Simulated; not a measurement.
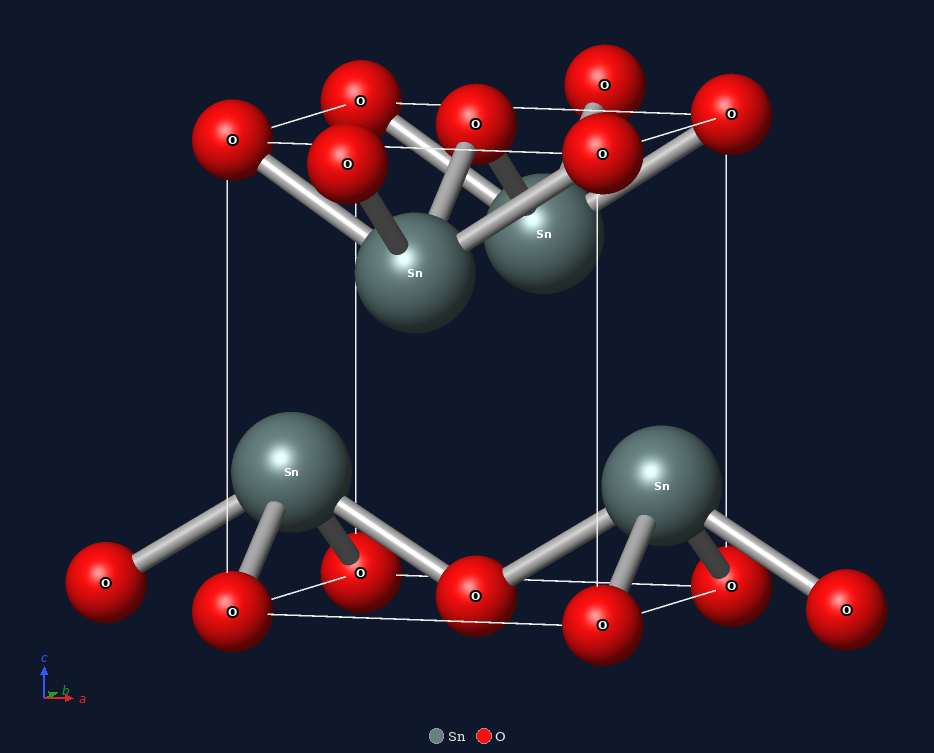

We look at a ball-and-stick model of the crystal slightly off an axis. Atoms at the boundary of the unit cell (the box) are drawn once for each face, edge or corner they touch. A few atoms beyond the faces are included.

Unit-cell dimensions: a = 3.770 Å, b = 3.770 Å, c = 4.563 Å, α = 90.00°, β = 90.00°, γ = 90.00°.

Contacts drawn as bonds: O–Sn up to 2.67 Å (cut-off distances).

The composition is SnO.

What are the neighbours of Sn?

Four O at about 2.2 to 2.3 Å.

In how many dimensions do the bonds extend?

The contacts within bonding distance build SnO layers parallel to (001).

Provenance: a structure as deposited in the Crystallography Open Database. The cell was then strained or its atoms displaced on purpose. A calculation with the program used it as input.

At this level of theory the run's own cell isn't at rest (forces up to 0.9 eV/Å), so its distances can differ from those at equilibrium, the more so the softer the solid.

Cost: the PBEsol+D3(BJ) single point behind this (4 atoms in its input) took 47 s (wall time) on one thread of Intel Xeon 6975P-C (Granite Rapids), with a peak memory of 1.2 GiB. The host was shared, so the time is rough. The program was a development build.
